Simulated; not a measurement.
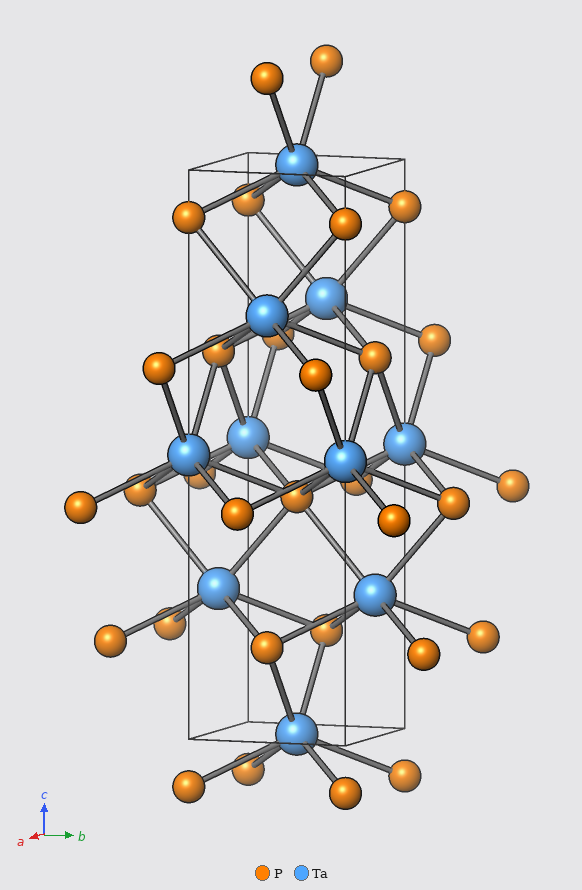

This ball-and-stick model is shown slightly off an axis. One conventional unit cell is framed, with atoms on its boundary repeated. Some neighbours outside the box are added.

The lattice constants are a = 3.34 Å, b = 3.34 Å, c = 11.41 Å, α = 90.00°, β = 90.00°, γ = 90.00°.

The composition is TaP.

What kind of lattice is this?

Answer. Body-centred tetragonal.

Which space group does it belong to?

Answer. I4_1md (No. 109), with P on 4a and Ta on 4a.

What are the neighbours of Ta?

Answer. Six P in a trigonal prismatic arrangement at about 2.5 Å. Some metal-metal contacts may not be counted.

Describe the coordination of P.

Answer. Six Ta in a trigonal prismatic arrangement at about 2.5 Å.

How do the bonded atoms link up through the crystal?

Answer. The bonds build a three-dimensional framework.

Origin of the cell: a structure based on an entry of the Materials Project. Atoms and cell were optimised with DFT PBE, scalar-relativistic, plane waves, PAW.

Cost: the PBE cell relaxation behind this (4 atoms in its input) needed 2.9 min of wall time on 2 threads of Arm Neoverse V2, with a peak memory of 0.91 GiB. The host was shared with other jobs. The program was a development build.
